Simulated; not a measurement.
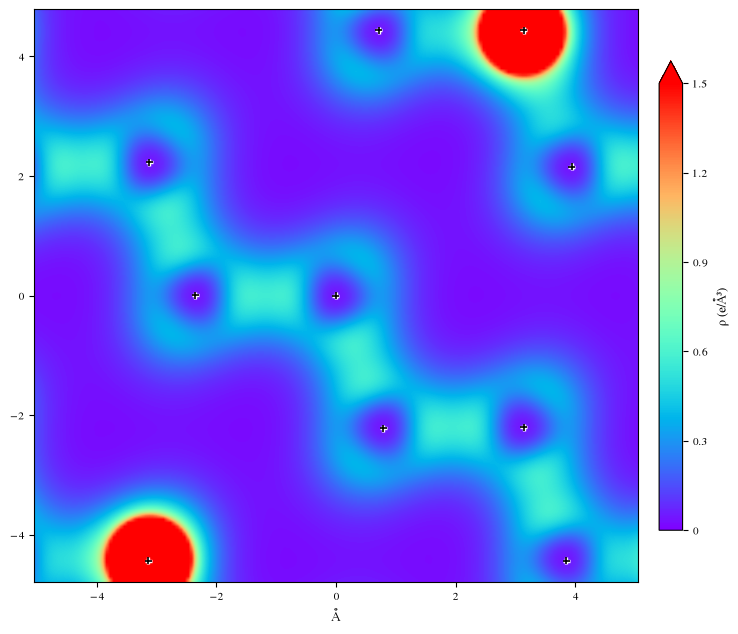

The valence pseudo-density on a plane through atoms (crosses mark nuclei in the plane).

All numbers below come from an electronic-structure code, DFT PBEsol, scalar-relativistic, plane waves, PAW.

Candidates:
A. Si31As (cell charge +1, with a compensating background) (cell with a defect), a = 9.41 Å, b = 9.41 Å, c = 9.41 Å, α = 109.47°, β = 109.47°, γ = 109.47°. 
B. Zn17O18 (cell charge −2, with a compensating background) (cell with a defect), a = 7.65 Å, b = 7.65 Å, c = 7.65 Å, α = 78.63°, β = 78.63°, γ = 78.63°. The program warned that a starting moment wasn't kept; spin-polarised, but the moments vanished.
C. Si31P (cell with a defect), a = 9.41 Å, b = 9.41 Å, c = 9.41 Å, α = 109.47°, β = 109.47°, γ = 109.47°. Spin-polarised.

Which system is this?

Answer. Candidate A: Si31As on the (100) plane of the calculation cell, which holds As and Si. Si–Si (2.35 Å): ρ at the midpoint is about 0.56 e/Å³. Si–As (2.42 Å): ρ at the midpoint is about 0.55 e/Å³.

Cost: 3 timed runs behind this (PBEsol relaxation; inputs of 32 to 35 atoms) took 6.2 to 70 s of wall time each, on 8 threads of AMD EPYC 7B13 (Zen 3). The hosts were shared with other jobs. The program was a development build.
